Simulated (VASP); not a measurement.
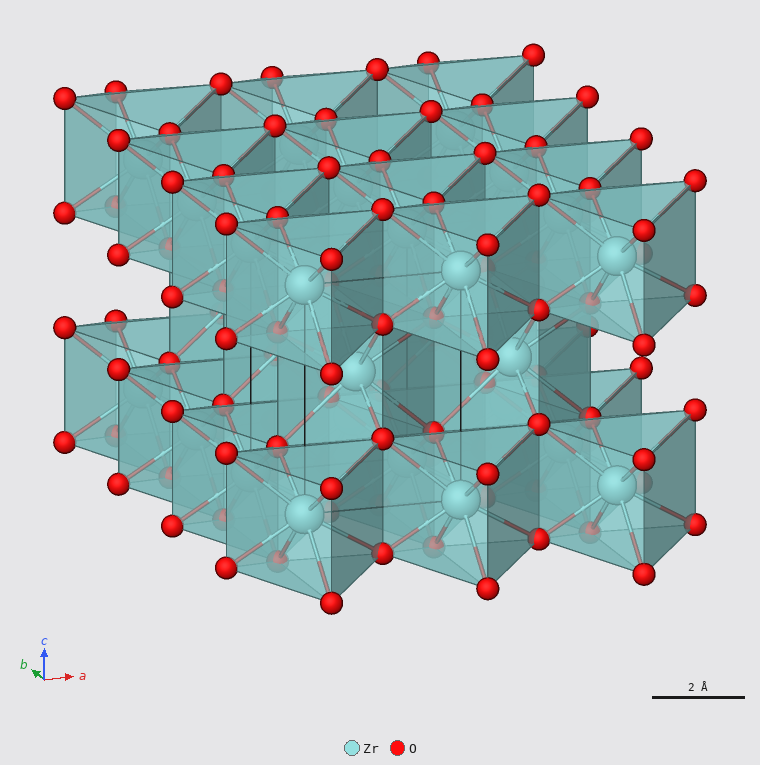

Figure 1. The structure (polyhedral view of the cell of the calculation, repeated 2 × 3 × 1, seen slightly off an axis; polyhedra are completed across the faces of the cell).

Run report: ZrO2, dielectric calculation

The run: dielectric calculation of ZrO2 (P4₂/nmc, 6 atoms in the cell). Method and program: Kohn-Sham DFT of a periodic cell, LDA, VASP PAW LDA potentials, recommended, no spin polarisation (VASP 6.6.1).

The structure derives from an entry of the Crystallography Open Database. It belongs to a series of runs on one base structure; here: grid = ENCUT=600 k=4x4x3 EDIFF=1e-08 PREC=Accurate LREAL=False SIGMA=0.01.

**INCAR**
```
SYSTEM = ZrO2
PREC = Accurate ; ENCUT = 600
EDIFF = 1E-8 ; ISMEAR = 0
SIGMA = 0.01 ; LREAL = .FALSE.
LASPH = .TRUE. ; NELM = 100
ALGO = Normal ; ISIF = 2
LWAVE = .FALSE. ; LCHARG = .FALSE.
LEPSILON = .TRUE.
```

**KPOINTS**
```
regular mesh
0
G
  4 4 3
  0 0 0
```

**POSCAR**
```
ZrO2
1.0
    3.5961000000      0.0000000000      0.0000000000
    0.0000000000      3.5961000000      0.0000000000
    0.0000000000      0.0000000000      5.1770000000
Zr O
2 4
Direct
    0.5000000000      0.5000000000      0.5000000000
    0.0000000000      0.0000000000      0.0000000000
    0.5000000000      0.0000000000      0.7970000000
    0.5000000000      0.0000000000      0.2970000000
    0.0000000000      0.5000000000      0.7030000000
    0.0000000000      0.5000000000      0.2030000000
```

Run on 1 thread of Intel Xeon (Sapphire Rapids), 64 GiB of memory available, shared host.

Command:
```bash
cat potpaw_LDA.64/Zr_sv/POTCAR potpaw_LDA.64/O/POTCAR > POTCAR
mpirun -np 1 vasp_std > vasp.out
```

**OSZICAR**
```
N       E                     dE             d eps       ncg     rms          rms(c)
DAV:   1     0.487803870265E+03    0.48780E+03   -0.30204E+04   672   0.196E+03
DAV:   2    -0.426368929590E+02   -0.53044E+03   -0.51337E+03   884   0.486E+02
DAV:   3    -0.731732554958E+02   -0.30536E+02   -0.30414E+02   956   0.115E+02
DAV:   4    -0.747356766592E+02   -0.15624E+01   -0.15613E+01   968   0.210E+01
DAV:   5    -0.747687298505E+02   -0.33053E-01   -0.33050E-01   848   0.277E+00    0.369E+01
DAV:   6    -0.629861603949E+02    0.11783E+02   -0.68905E+01   796   0.531E+01    0.163E+01
DAV:   7    -0.628820395484E+02    0.10412E+00   -0.46114E+00   924   0.134E+01    0.871E+00
DAV:   8    -0.627930884943E+02    0.88951E-01   -0.34304E-01   776   0.451E+00    0.949E-01
DAV:   9    -0.627902876898E+02    0.28008E-02   -0.63802E-02   844   0.132E+00    0.460E-01
DAV:  10    -0.627897449151E+02    0.54277E-03   -0.19279E-02   792   0.104E+00    0.240E-01
[... 248 further cycles ...]
RMM:  12    -0.817956518070E+00   -0.23942E-04   -0.12752E-04  1494   0.556E-03    0.121E-03
RMM:  13    -0.817969442519E+00   -0.12924E-04   -0.99023E-05  1479   0.333E-03    0.345E-04
RMM:  14    -0.817966025035E+00    0.34175E-05   -0.11530E-05  1536   0.177E-03    0.411E-04
RMM:  15    -0.817971181412E+00   -0.51564E-05   -0.37015E-05  1443   0.101E-03    0.255E-04
RMM:  16    -0.817974673653E+00   -0.34922E-05   -0.48252E-06  1364   0.773E-04    0.104E-04
RMM:  17    -0.817973267479E+00    0.14062E-05   -0.88380E-06  1348   0.451E-04    0.696E-05
RMM:  18    -0.817973619056E+00   -0.35158E-06   -0.41684E-06  1026   0.281E-04    0.566E-05
RMM:  19    -0.817973594122E+00    0.24934E-07   -0.22463E-06   789   0.183E-04    0.648E-05
RMM:  20    -0.817973850549E+00   -0.25643E-06   -0.44113E-07   793   0.144E-04    0.514E-05
RMM:  21    -0.817974716372E+00   -0.86582E-06   -0.66924E-07   991   0.133E-04    0.845E-06
```

**Parts of OUTCAR**
```
SYSTEM = ZrO2
   PREC = Accurate
   ENCUT = 600
   EDIFF = 1E-8
   ISMEAR = 0
   LREAL = .FALSE.
   LASPH = .TRUE.
   NELM = 100
   ISIF = 2
   LEPSILON = .TRUE.

 Found     12 irreducible k-points:

 Following reciprocal coordinates:
            Coordinates               Weight
  0.000000  0.000000  0.000000      1.000000
  0.250000  0.000000  0.000000      4.000000
  0.500000  0.000000  0.000000      2.000000
  0.250000  0.250000  0.000000      4.000000
  0.500000  0.250000  0.000000      4.000000
  0.500000  0.500000  0.000000      1.000000
   k-points           NKPTS =     12   k-points in BZ     NKDIM =     12   number of bands    NBANDS=     28
   number of dos      NEDOS =    301   number of ions     NIONS =      6
   total plane-waves  NPLWV =  37800
   dimension x,y,z NGX =    30 NGY =   30 NGZ =   42
   dimension x,y,z NGXF=    60 NGYF=   60 NGZF=   84
   ions per type =               2   4
   NGX,Y,Z   is equivalent  to a cutoff of  13.87, 13.87, 13.49 a.u.
   NGXF,Y,Z  is equivalent  to a cutoff of  27.74, 27.74, 26.97 a.u.
 SYSTEM =  ZrO2
   PREC   = accura    normal or accurate (medium, high low for compatibility)
   ISTART =      0    job   : 0-new  1-cont  2-samecut
   ICHARG =      2    charge: 1-file 2-atom 10-const
   ISPIN  =      1    spin polarized calculation?
   LNONCOLLINEAR =      F non collinear calculations
   LSORBIT =      F    spin-orbit coupling
   LASPH  =      T    aspherical Exc in radial PAW
   ENCUT  =  600.0 eV  44.10 Ry    6.64 a.u.   7.18  7.18 10.34*2*pi/ulx,y,z
   NELM   =    100;   NELMIN=  2; NELMDL= -5     # of ELM steps
   EDIFF  = 0.1E-07   stopping-criterion for ELM
   LREAL  =      F    real-space projection
   EDIFFG = 0.1E-06   stopping-criterion for IOM
   NSW    =      0    number of steps for IOM
   IBRION =     -1    ionic relax: 0-MD 1-quasi-New 2-CG
   NFREE  =      0    steps in history (QN), initial steepest desc. (CG)
   ISIF   =      2    stress and relaxation
   ISYM   =      2    0-nonsym 1-usesym 2-fastsym
   POTIM  = 0.5000    time-step for ionic-motion
   TEBEG  =    0.0;   TEEND  =   0.0 temperature during run
   PSTRESS=    0.0 pullay stress
   NELECT =      48.0000    total number of electrons
   NUPDOWN=      -1.0000    fix difference up-down
   EMIN   =  10.00;   EMAX   =-10.00  energy-range for DOS
   EFERMI =   0.00;   METHOD = LEGACY
   ISMEAR =     0;   SIGMA  =   0.01  broadening in eV -4-tet -1-fermi 0-gaus
   EFERMI_NEDOS =   21; number of points for ismear=-14 and -15
   IALGO  =     38    algorithm
   IMIX   =      4    mixing-type and parameters
     AMIX     =   0.40;   BMIX     =  1.00
     AMIX_MAG =   1.60;   BMIX_MAG =  1.00
  volume/ion in A,a.u.               =      11.16        75.30
  Fermi-wavevector in a.u.,A,eV,Ry     =   1.465237  2.768897 29.210631  2.146921
  Thomas-Fermi vector in A             =   2.581118
   LORBIT       =      0    0 simple, 1 ext, 2 COOP (PROOUT), +10 PAW based schemes
   GGA     = CA    functional components
   LHFCALC =     F    Hartree Fock is set to
   AEXX    =    0.0000 exact exchange contribution
   IVDW    =     0    specifies the selected vdW correction
   LEPSILON=     T    determine dielectric tensor
   LRPA    =     F    only Hartree local field effects (RPA)
 non-spin polarized calculation
 Gauss-broadening in eV      SIGMA  =   0.01
  energy-cutoff  :      600.00
  volume of cell :       66.95
 maximum number of plane-waves:      2268
 NGX is ok and might be reduce to    30
   NGX = 15   NGY = 15   NGZ = 21

--------------------------------------- Ionic step        1  -------------------------------------------

 number of electron      47.9999987 magnetization

 E-fermi :   6.2349     XC(G=0): -12.1864     alpha+bet :-15.4904

 val. band max:        6.1667472433   @ k =   0.2500   0.2500   0.0000
 cond. band min:      10.0700425377   @ k =   0.0000   0.0000   0.0000
 fundamental gap:      3.9032952944
 Fermi energy:         6.2349225463

 k-point     1 :       0.0000    0.0000    0.0000
  band No.  band energies     occupation
      1     -40.9039      2.00000
      2     -40.8457      2.00000
      3     -19.6514      2.00000
      4     -19.0997      2.00000
      5     -19.0997      2.00000
      6     -18.9614      2.00000
      7     -18.9370      2.00000
      8     -18.9370      2.00000
      9     -11.1451      2.00000
     10      -9.8594      2.00000
     11      -9.1485      2.00000
     12      -8.8190      2.00000
     13       1.0718      2.00000
     14       1.4396      2.00000
     15       1.5885      2.00000
     16       1.5885      2.00000
     17       3.6825      2.00000
     18       3.6825      2.00000
     19       4.8960      2.00000
     20       4.8960      2.00000
     21       5.6087      2.00000
     22       6.0506      2.00000
     23       6.0506      2.00000
     24       6.0658      2.00000
     25      10.0700      0.00000
     26      10.5680      0.00000
     27      11.2071      0.00000
     28      11.3664      0.00000

 k-point     2 :       0.2500    0.0000    0.0000
  band No.  band energies     occupation
      1     -40.8866      2.00000
      2     -40.8454      2.00000
      3     -19.5198      2.00000
      4     -19.3164      2.00000
      5     -19.1988      2.00000
      6     -19.0666      2.00000
      7     -19.0116      2.00000
      8     -18.9514      2.00000
      9     -10.6065      2.00000
     10      -9.6747      2.00000
     11      -9.2546      2.00000
     12      -9.0450      2.00000
     13       1.2901      2.00000
     14       1.6763      2.00000
     15       1.9965      2.00000
     16       2.8458      2.00000
     17       3.1784      2.00000
     18       3.6895      2.00000
     19       4.3323      2.00000
     20       4.5548      2.00000
     21       5.0926      2.00000
     22       5.4504      2.00000
     23       5.9555      2.00000
     24       6.1550      2.00000
     25      10.7631      0.00000
     26      10.8916      0.00000
     27      10.9050      0.00000
     28      11.4272      0.00000

 k-point     3 :       0.5000    0.0000    0.0000
  band No.  band energies     occupation
      1     -40.8572      2.00000
      2     -40.8572      2.00000
      3     -19.4886      2.00000
      4     -19.4886      2.00000
      5     -19.2156      2.00000
      6     -19.2156      2.00000
      7     -18.9995      2.00000
      8     -18.9995      2.00000
      9      -9.8356      2.00000
     10      -9.8356      2.00000
     11      -9.2717      2.00000
     12      -9.2717      2.00000
     13       1.8527      2.00000
     14       1.8527      2.00000
     15       3.0847      2.00000
     16       3.0847      2.00000
     17       3.4327      2.00000
     18       3.4327      2.00000
     19       4.0289      2.00000
     20       4.0289      2.00000
     21       4.7204      2.00000
     22       4.7204      2.00000
     23       6.0634      2.00000
     24       6.0634      2.00000
     25      10.5016      0.00000
     26      10.5016      0.00000
     27      11.4753      0.00000
     28      11.4753      0.00000

 k-point     4 :       0.2500    0.2500    0.0000
  band No.  band energies     occupation
      1     -40.8719      2.00000
      2     -40.8426      2.00000
      3     -19.4205      2.00000
      4     -19.4086      2.00000
      5     -19.3510      2.00000
      6     -19.1524      2.00000
      7     -19.0490      2.00000
      8     -19.0297      2.00000
      9     -10.0940      2.00000
     10      -9.3965      2.00000
     11      -9.3933      2.00000
     12      -9.2737      2.00000
     13       1.7728      2.00000
     14       2.0665      2.00000
     15       2.0772      2.00000
     16       2.3027      2.00000
     17       2.8065      2.00000
     18       3.9687      2.00000
     19       4.1660      2.00000
     20       4.2585      2.00000
     21       5.1925      2.00000
     22       5.9334      2.00000
     23       5.9749      2.00000
     24       6.1667      2.00000
     25      10.8960      0.00000
     26      11.1547      0.00000
     27      11.2292      0.00000
     28      11.2714      0.00000

 k-point     5 :       0.5000    0.2500    0.0000
  band No.  band energies     occupation
      1     -40.8484      2.00000
      2     -40.8484      2.00000
      3     -19.5697      2.00000
      4     -19.5697      2.00000
      5     -19.1974      2.00000
      6     -19.1974      2.00000
      7     -19.0959      2.00000
      8     -19.0959      2.00000
      9      -9.5452      2.00000
     10      -9.5452      2.00000
     11      -9.3294      2.00000
     12      -9.3294      2.00000
     13       1.6237      2.00000
     14       1.6237      2.00000
     15       2.6095      2.00000
     16       2.6095      2.00000
     17       3.2755      2.00000
     18       3.2755      2.00000
     19       4.7823      2.00000
     20       4.7823      2.00000
     21       5.4613      2.00000
     22       5.4613      2.00000
     23       5.8577      2.00000
     24       5.8577      2.00000
     25      10.9732      0.00000
     26      10.9732      0.00000
     27      11.2661      0.00000
     28      11.2661      0.00000

 k-point     6 :       0.5000    0.5000    0.0000
  band No.  band energies     occupation
      1     -40.8397      2.00000
      2     -40.8397      2.00000
      3     -19.7021      2.00000
      4     -19.7021      2.00000
      5     -19.1954      2.00000
      6     -19.1954      2.00000
      7     -19.1099      2.00000
      8     -19.1099      2.00000
      9      -9.6749      2.00000
     10      -9.6749      2.00000
     11      -8.9665      2.00000
     12      -8.9665      2.00000
     13       0.8069      2.00000
     14       0.8069      2.00000
     15       3.4632      2.00000
     16       3.4632      2.00000
     17       3.5027      2.00000
     18       3.5027      2.00000
     19       5.0431      2.00000
     20       5.0431      2.00000
     21       5.3082      2.00000
     22       5.3082      2.00000
     23       5.8646      2.00000
     24       5.8646      2.00000
     25      11.2044      0.00000
     26      11.2044      0.00000
     27      11.4128      0.00000
     28      11.4128      0.00000

 [... further k-points ...]

  FORCE on cell =-STRESS in cart. coord.  units (eV):
  Direction    XX          YY          ZZ          XY          YZ          ZX
  --------------------------------------------------------------------------------------
  -------------------------------------------------------------------------------------
  Total       -3.0326338     -3.0326338     -2.6893039      0.0000000      0.0000000      0.0000000
  in kB      -72.5753047    -72.5753047    -64.3589235      0.0000000      0.0000000      0.0000000
  external PRESSURE =     -69.8365110 kB  Pullay stress =       0.0000000 kB

 VOLUME and BASIS-vectors are now :
 -----------------------------------------------------------------------------
  energy-cutoff  :      600.00
  volume of cell :       66.95
      direct lattice vectors                 reciprocal lattice vectors
     3.596100000  0.000000000  0.000000000     0.278079030  0.000000000  0.000000000
     0.000000000  3.596100000  0.000000000     0.000000000  0.278079030  0.000000000
     0.000000000  0.000000000  5.177000000     0.000000000  0.000000000  0.193162063

 POSITION                                       TOTAL-FORCE (eV/Angst)
 -----------------------------------------------------------------------------------
      1.79805      1.79805      2.58850         0.000000     -0.000000      0.000000
      0.00000      0.00000      0.00000         0.000000      0.000000      0.000000
      1.79805      0.00000      4.12607         0.000000      0.000000      0.050661
      1.79805      0.00000      1.53757         0.000000      0.000000      0.050661
      0.00000      1.79805      3.63943         0.000000      0.000000     -0.050661
      0.00000      1.79805      1.05093         0.000000     -0.000000     -0.050661
 -----------------------------------------------------------------------------------
    total drift:                                0.000000     -0.000000      0.000000

  FREE ENERGIE OF THE ION-ELECTRON SYSTEM (eV)
  ---------------------------------------------------
  free  energy   TOTEN  =       -62.7895170952 eV

  energy  without entropy=      -62.7895170952  energy(sigma->0) =      -62.78951710

 HEAD OF MICROSCOPIC STATIC DIELECTRIC TENSOR (INDEPENDENT PARTICLE, excluding Hartree and local field effects)
 ------------------------------------------------------
           6.027935     0.000000     0.000000
           0.000000     6.027935     0.000000
           0.000000     0.000000     5.490293
 ------------------------------------------------------

 Free energy of the ion-electron system (eV)
  ---------------------------------------------------
  ---------------------------------------------------
  free energy    TOTEN  =        -0.92951392 eV

  energy without entropy =       -0.92951392

------------------------ aborting loop because EDIFF is reached ----------------------------------------

--------------------------------------- Ionic step        2  -------------------------------------------

------------------------ aborting loop because EDIFF is reached ----------------------------------------

--------------------------------------- Ionic step        3  -------------------------------------------

 Free energy of the ion-electron system (eV)
  ---------------------------------------------------
  ---------------------------------------------------
  free energy    TOTEN  =        -0.81797472 eV

  energy without entropy =       -0.81797472

------------------------ aborting loop because EDIFF is reached ----------------------------------------

 PIEZOELECTRIC TENSOR FIELD DIRECTION 3  (e Angst)
 -----------------------------------------------------------------------------
     0.00030  0.00000  0.00000           ( -0.00001  0.00000  0.00000)
     0.00000  0.00030  0.00000           (  0.00000 -0.00001  0.00000)
     0.00000  0.00000 -0.00106           (  0.00000  0.00000 -0.00006)

 PIEZOELECTRIC TENSOR FIELD DIRECTION 3  (C/m^2)
 -----------------------------------------------------------------------------
     0.00007  0.00000  0.00000
     0.00000  0.00007  0.00000
     0.00000  0.00000 -0.00025

 MACROSCOPIC STATIC DIELECTRIC TENSOR (including local field effects in DFT)
 ------------------------------------------------------
           5.819130     0.000000    -0.000000
           0.000000     5.819130     0.000000
           0.000000     0.000000     5.234399
 ------------------------------------------------------

 PIEZOELECTRIC TENSOR (including local field effects)  for field in x, y, z        (e  Angst)
          XX          YY          ZZ          XY          YZ          ZX
  --------------------------------------------------------------------------------
  x     0.00000     0.00000     0.00000     0.00000     0.00000     0.00000
  y     0.00000     0.00000     0.00000     0.00000     0.00000     0.00000
  z     0.00000     0.00000     0.00000     0.00000     0.00000     0.00000

 PIEZOELECTRIC TENSOR (including local field effects)  for field in x, y, z        (C/m^2)
          XX          YY          ZZ          XY          YZ          ZX
  --------------------------------------------------------------------------------
  x     0.00000     0.00000     0.00000     0.00000     0.00000     0.00000
  y     0.00000     0.00000     0.00000     0.00000     0.00000     0.00000
  z     0.00000     0.00000     0.00000     0.00000     0.00000     0.00000

 BORN EFFECTIVE CHARGES (including local field effects) (in |e|, cummulative output)
 ---------------------------------------------------------------------------------
 ion    1
    1     5.75815     0.00000    -0.00000
    2     0.00000     5.75815     0.00000
    3     0.00000     0.00000     4.99031
 ion    2
    1     5.75815     0.00000     0.00000
    2     0.00000     5.75815     0.00000
    3     0.00000     0.00000     4.99031
 ion    3
    1    -3.62355     0.00000     0.00000
    2     0.00000    -2.13459     0.00000
    3     0.00000     0.00000    -2.49515
 ion    4
    1    -2.13459     0.00000    -0.00000
    2     0.00000    -3.62355     0.00000
    3     0.00000     0.00000    -2.49515
 ion    5
    1    -3.62355     0.00000     0.00000
    2     0.00000    -2.13459     0.00000
    3     0.00000     0.00000    -2.49515
 ion    6
    1    -2.13459     0.00000     0.00000
    2     0.00000    -3.62355     0.00000
    3     0.00000     0.00000    -2.49515
```

**CONTCAR**
```
ZrO2
   1.00000000000000
     3.5960999999999999    0.0000000000000000    0.0000000000000000
     0.0000000000000000    3.5960999999999999    0.0000000000000000
     0.0000000000000000    0.0000000000000000    5.1769999999999996
  Zr              O
     2     4
Direct
     0.5000000000000000    0.5000000000000000    0.5000000000000000
     0.0000000000000000    0.0000000000000000    0.0000000000000000
     0.5000000000000000    0.0000000000000000    0.7969999999999970
     0.5000000000000000    0.0000000000000000    0.2969999999999970
     0.0000000000000000    0.5000000000000000    0.7030000000000030
     0.0000000000000000    0.5000000000000000    0.2030000000000030

  0.00000000E+00  0.00000000E+00  0.00000000E+00
  0.00000000E+00  0.00000000E+00  0.00000000E+00
  0.00000000E+00  0.00000000E+00  0.00000000E+00
  0.00000000E+00  0.00000000E+00  0.00000000E+00
  0.00000000E+00  0.00000000E+00  0.00000000E+00
  0.00000000E+00  0.00000000E+00  0.00000000E+00
```

**Results in brief**

- outcome: converged
- space group (tolerance 0.01 Å): P4₂/nmc (137)
- electrons treated: 48
- Fermi energy of the self-consistent step: 6.235 eV
- gap on the k-point mesh: 3.90 eV
- ε∞ (xx, yy, zz): 5.82, 5.82, 5.23
- wall time: 5.7 min
- peak memory: 0.26 GiB

**Notes**

Settings chosen away from the usual ones: grid = ENCUT=600 k=4x4x3 EDIFF=1e-08 PREC=Accurate LREAL=False SIGMA=0.01. The settings depart from the standard set-up of this series, which can bear on the numbers.
